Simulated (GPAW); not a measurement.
The cell below is NdSb (P4/mmm). The cell is taken from a cell listed in the Materials Project, as set up for an electronic-structure calculation.

```xyz
2
Lattice="4.1095 0.0000 0.0000 0.0000 4.1095 0.0000 0.0000 0.0000 3.4508" Properties=species:S:1:pos:R:3 pbc="T T T"
Nd    0.0000    0.0000    0.0000
Sb    2.0547    2.0547    1.7254
```

Hard-sphere model; covalent radii (Cordero): Nd 2.01 Å, Sb 1.39 Å.

Find the largest hole by geometry, and further ones that a grid search gives (radius above 0.15 Å; smaller ones may be missed, and maxima closer than 0.25 Å are merged).

Answer.
```json
{"hole": "V1", "site": "2e", "x, y, z": "0.000, 0.500, 0.500", "radius (Å)": "0.66", "nearest atoms": "4 Nd + 2 Sb", "shape": "octahedral"}
{"hole": "V2", "site": "4n", "x, y, z": "0.665, 0.500, 0.000", "radius (Å)": "0.46", "nearest atoms": "2 Nd + 2 Sb", "shape": "distorted tetrahedral"}
```

Nearest atoms are those whose sphere lies within 0.15 Å of the hole's sphere; in brackets, those within 0.5 Å. The largest sphere that fits anywhere has a diameter of 1.33 Å; the largest that can travel through the crystal, about 0.6 Å.

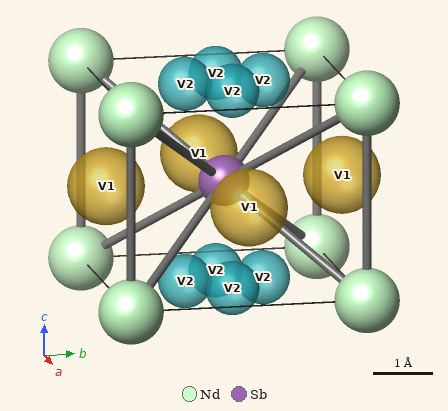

Translucent spheres (V1, V2) fill the 2 holes listed first by a grid search for holes with a radius above 0.15 Å (the largest is sure; smaller ones may be missed, and maxima closer than 0.25 Å are merged) at their true size; atoms are drawn smaller than their model radii. View slightly off an axis.

The PBE single point behind this (2 atoms in its input) took 4 min on one thread of Arm Neoverse V1. The host was shared with other jobs.
